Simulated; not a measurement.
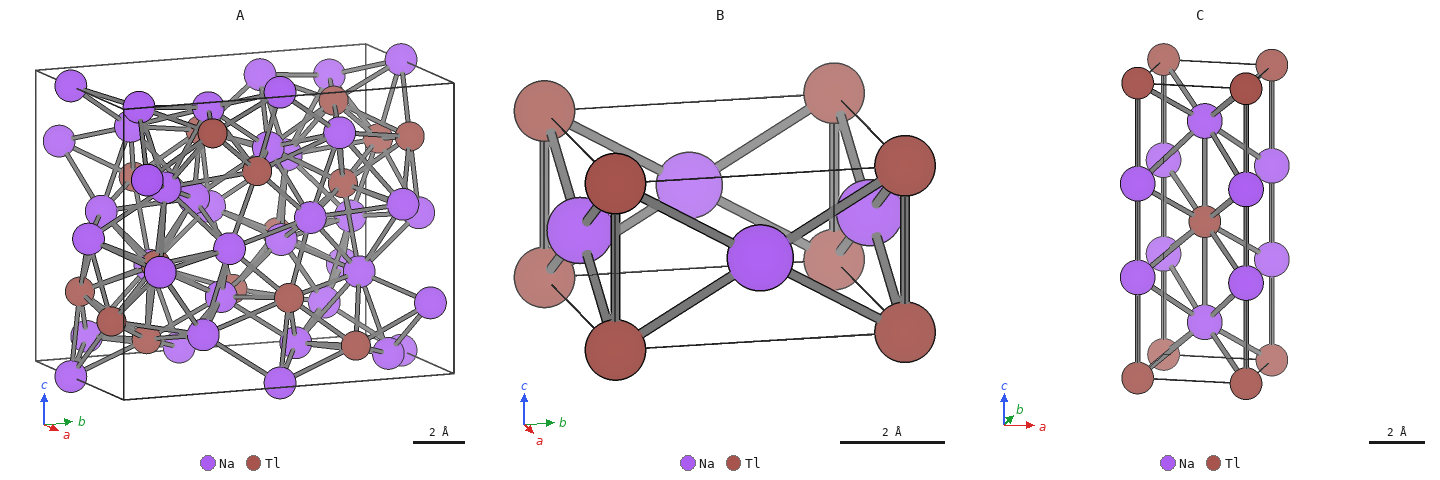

Three structures of Na₂Tl, each relaxed to rest (conventional cells in solid outline, small ones repeated, each panel with its own scale). Method: DFT PBE, scalar-relativistic, plane waves, PAW, without spin polarisation.

**Give the type and space group of each panel.**

A: 48 atoms a cell on a base-centred orthorhombic lattice, C222_1; B: 3 atoms a cell on a primitive tetragonal lattice, P4/mmm; C: 6 atoms a cell on a body-centred tetragonal lattice, I4/mmm.

**Rank them by energy, lowest first.**

A, then C (+22 meV/atom) and B (+79 meV/atom), energies at zero smearing.

**Collect the results in a table.**

| panel | structure | E − E(lowest) (meV/atom) | volume (Å³/atom) | gap (eV) |
| --- | --- | --- | --- | --- |
| A | C222_1 | 0 | 31.4 | metal |
| C | I4/mmm | 22 | 30.4 | metal |
| B | P4/mmm | 79 | 36.6 | metal |

Some of these may be structure types tried for this composition rather than known phases, and the most stable form need not be among them. Gaps are taken on the k-mesh or band path of each run.

Timing: 3 timed runs behind this (PBE cell relaxation; inputs of 3 to 24 atoms) needed 61 s to 6.8 min of wall time each, on 1 to 8 threads of Intel Xeon 6975P-C (Granite Rapids). The hosts were shared, and the program was a development build.
